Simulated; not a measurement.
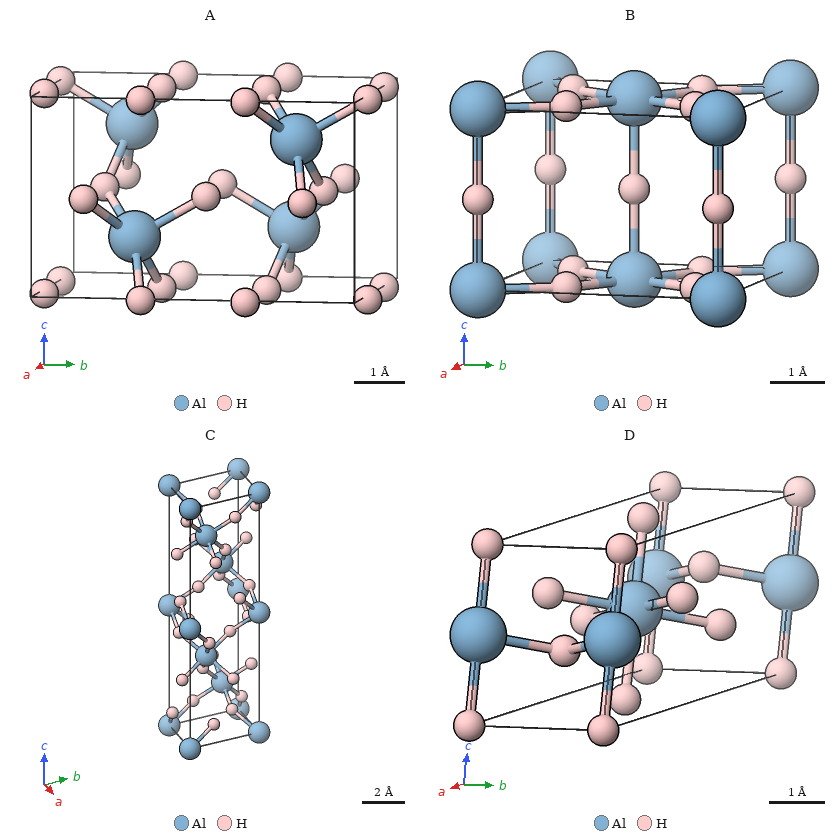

Four structures of AlH₃, each relaxed to rest (conventional cells in solid outline, small ones repeated, each panel with its own scale). Method: DFT PBE, scalar-relativistic, plane waves, PAW, without spin polarisation.

Question: What are the structures shown?

Answer: A: 16 atoms a cell on a base-centred orthorhombic lattice, Ama2; B: 8 atoms a cell on a primitive tetragonal lattice, P4/mbm; C: 24 atoms a cell on a rhombohedral (trigonal R) lattice, R-3c; D: 8 atoms a cell on a base-centred monoclinic lattice, C2/m.

Question: Rank them by energy, lowest first.

Answer: C, then B (+11 meV/atom), D (+26 meV/atom) and A (+98 meV/atom), energies at zero smearing.

Question: Collect the results in a table.

Answer:
| panel | structure | E − E(lowest) (meV/atom) | volume (Å³/atom) | gap (eV) |
| --- | --- | --- | --- | --- |
| C | R-3c | 0 | 8.6 | 2.14 |
| B | P4/mbm | 11 | 9.5 | 0.81 |
| D | C2/m | 26 | 11.0 | 2.10 |
| A | Ama2 | 98 | 8.2 | 0.13 |

Some of these may be structure types tried for this composition rather than known phases, and the most stable form need not be among them. Gaps are taken on the k-mesh or band path of each run.

Wall-clock times: PBE cell relaxation (3 runs, 4 to 8 atoms), 13 to 28 s each; PBE elastic-constant run (8 atoms), 2.1 min. They ran on one thread of various Arm Neoverse and Intel Xeon processors. Each time covers all that its run computed. The hosts were shared, and the program was a development build.
